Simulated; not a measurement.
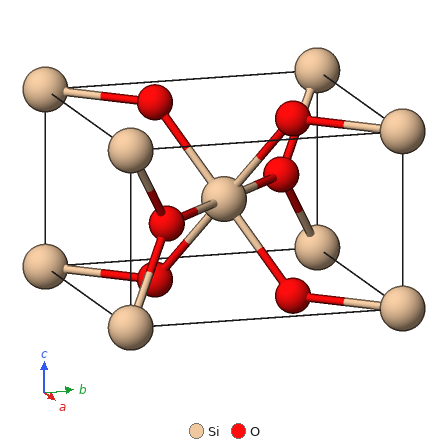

System: SiO₂, space group P4_2/mnm (No. 136). The picture shows the conventional cell.

Structure:
```cif
data_structure
_symmetry_space_group_name_H-M 'P 1'
_symmetry_Int_Tables_number 1
_cell_length_a 4.1801
_cell_length_b 4.1801
_cell_length_c 2.6678
_cell_angle_alpha 90.000
_cell_angle_beta 90.000
_cell_angle_gamma 90.000
_cell_volume 46.62
loop_
_atom_site_label
_atom_site_type_symbol
_atom_site_fract_x
_atom_site_fract_y
_atom_site_fract_z
_atom_site_occupancy
Si1 Si 0.00000 0.00000 0.00000 1
Si2 Si 0.50000 0.50000 0.50000 1
O1 O 0.30670 0.30670 0.00000 1
O2 O 0.19330 0.80670 0.50000 1
O3 O 0.69330 0.69330 0.00000 1
O4 O 0.80670 0.19330 0.50000 1
```

Computed with an electronic-structure code: periodic Kohn-Sham DFT of a crystal at fixed atoms, scaled to the stated factor times the given cell; pressure positive in compression, energy less spherical unpolarised free atoms. Level: PBE.

method all-electron LAPW; relativity scalar; k mesh 6×6×9; occupations Fermi–Dirac; smearing width 0.03 eV; basis error target 1 (meV/atom); nucleus Gaussian.

V(given) is 7.77 Å³/atom.

What does the calculation give for the energy less free atoms and pressure against V/V(given)? The V/V(given) takes the values 0.96, 0.99, 1.00, 1.02, 1.06.

A third-order Birch–Murnaghan fit gives V0 = 8.04 Å³/atom, B0 = 301 GPa and B′ = 3.9. The energy less free atoms is −7.6867 eV/atom at V/V(given) 0.96 and −7.7262 eV/atom at 1.06; the lowest computed point is at V/V(given) 1.02 (−7.7292 eV/atom), and no other minimum shows. The pressure falls from 26.0 GPa at V/V(given) 0.96 to −7.0 GPa at 1.06, and changes sign near 1.04.

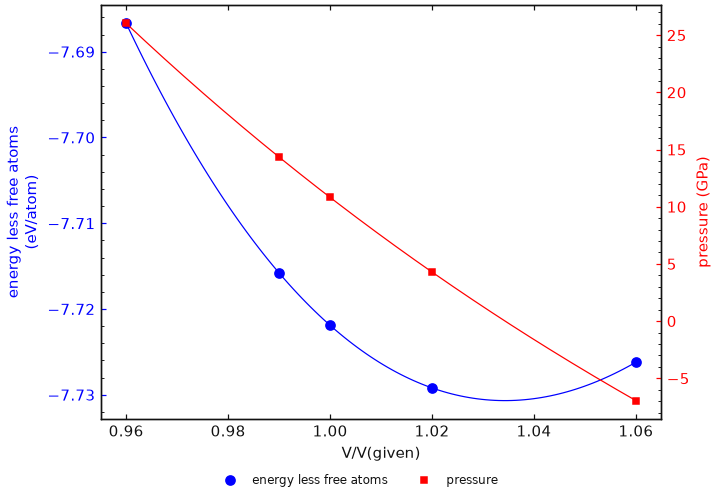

Limits of the calculation: the atomic fractions, and in a volume scan the shape, are frozen while scaling, which makes layered, chain and framework solids too stiff.

Run times: 5 timed runs behind this (inputs of 6 atoms) took 23 to 30 s of wall time each (median 23 s), on 2 threads of Intel Xeon Platinum 8488C (Sapphire Rapids). Launch command: `dft run input.yaml --threads 2 --pin off --max-ram 6144MiB --backend cpu --events-out ev --progress --plain --runs-dir out`. The hosts were shared, so the times are rough. The program was a development build.
